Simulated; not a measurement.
Here is a crystal structure:

```cif
data_structure
_symmetry_space_group_name_H-M 'P 1'
_symmetry_Int_Tables_number 1
_cell_length_a 4.1098
_cell_length_b 5.0398
_cell_length_c 4.3933
_cell_angle_alpha 90.000
_cell_angle_beta 90.000
_cell_angle_gamma 90.000
_cell_volume 91.00
loop_
_atom_site_label
_atom_site_type_symbol
_atom_site_fract_x
_atom_site_fract_y
_atom_site_fract_z
_atom_site_occupancy
Al1 Al 0.00000 0.00000 0.16481 1
Al2 Al 0.50000 0.50000 0.83519 1
Cu1 Cu 0.00000 0.50000 0.16661 1
Cu2 Cu 0.50000 0.00000 0.83339 1
Cu3 Cu 0.00000 0.25070 0.66451 1
Cu4 Cu 0.00000 0.74930 0.66451 1
Cu5 Cu 0.50000 0.24930 0.33549 1
Cu6 Cu 0.50000 0.75070 0.33549 1
```

Question: Work out the structure from the coordinates.

Answer: The stoichiometry is AlCu$_{3}$. Its lattice is primitive orthorhombic, its space group Pmmn (No. 59). Content of the cell: 2 Al, 6 Cu (Z = 2). Al is coordinated by twelve Cu in an anticuboctahedral arrangement at 2.52 to 2.54 Å. Each Cu is bonded to eight Cu and four Al in an anticuboctahedral arrangement (2.51 to 2.54 Å to Cu, 2.52 to 2.54 Å to Al). The bonds build a three-dimensional framework.

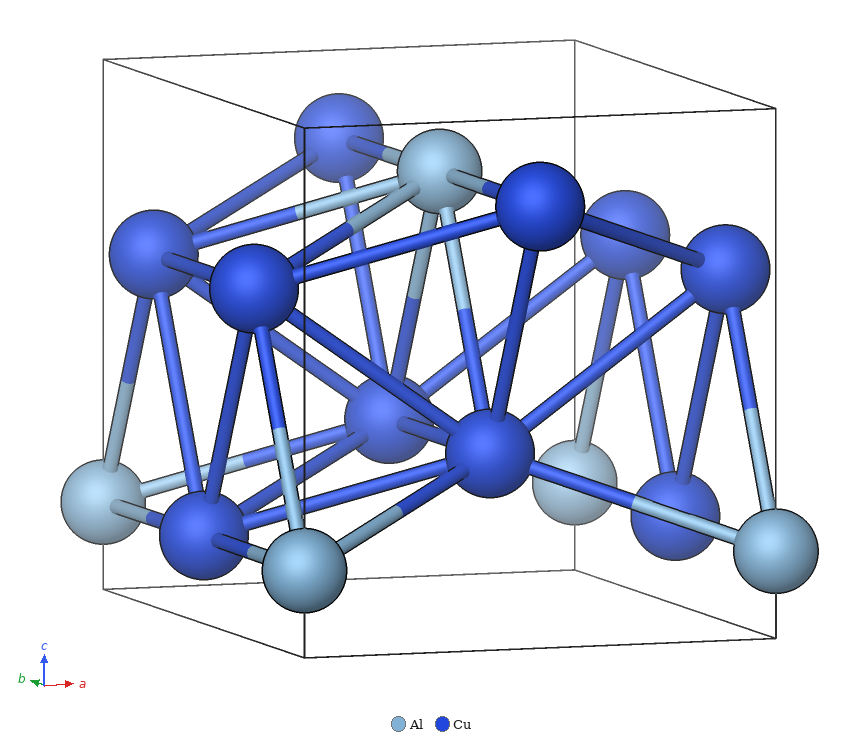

A ball-and-stick rendering, viewed slightly off an axis. The conventional unit cell is drawn as a box.

Source of the structure: a structure listed in the Materials Project. It was relaxed at fixed volume with DFT PBE, scalar-relativistic, plane waves, PAW.

At this level of theory the run's own cell isn't at rest (compressed, at 16 GPa), so its distances can differ from those at equilibrium, the more so the softer the solid.

Timing: the PBE fixed-volume relaxation behind this (8 atoms in its input) took 3.7 min of wall time on one thread of Intel Xeon Platinum 8259CL (Skylake/Cascade Lake), with a peak memory of 0.92 GiB. The command was `dft run input.yaml --threads 1 --pin off --max-ram 2560MiB --backend cpu --events-out ev --progress --plain --runs-dir out`. The host was shared, and the program was a development build.
